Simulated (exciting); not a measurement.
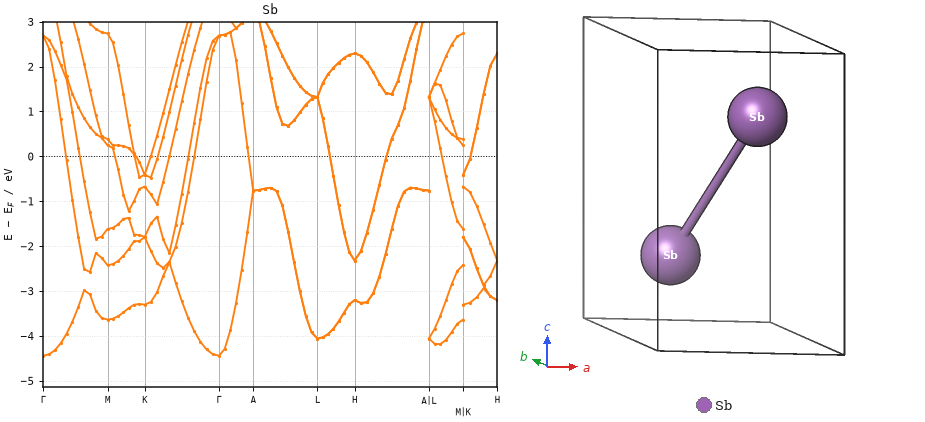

What does this figure show?

Band structure of hcp Sb, space group P6_3/mmc (No. 194), 2 atoms in the cell (a = 3.614 Å, c = 5.893 Å (hexagonal axes)), beside the structure. exciting sodium; LDA, all-electron LAPW+lo, shipped species files, valence relativity iora*, no spin polarisation, no spin-orbit coupling, 9×9×5 k mesh, Fermi-Dirac smearing of 0.02 eV. Energies are counted from the Fermi level.

A metal: 5 bands cross the Fermi level along this path. Bands cross the Fermi level on Γ–M, M–K, K–Γ, Γ–A, L–H, H–A, L–M and K–H, and not on A–L. At L the nearest levels lie 4.06 eV below and 1.32 eV above the Fermi level.

Spin-orbit coupling is left out, which matters for Sb. This isn't the form of Sb at room conditions, which is rhombohedral. Bands are joined in order of energy, so crossings between the computed points show as kinks or gaps.

Cost: the LDA band structure behind this (2 atoms in its input) took 3.3 min (wall time) on one thread of Arm Neoverse V2. Command: `OMP_NUM_THREADS=1 exciting_smp`. The host was shared with other jobs.
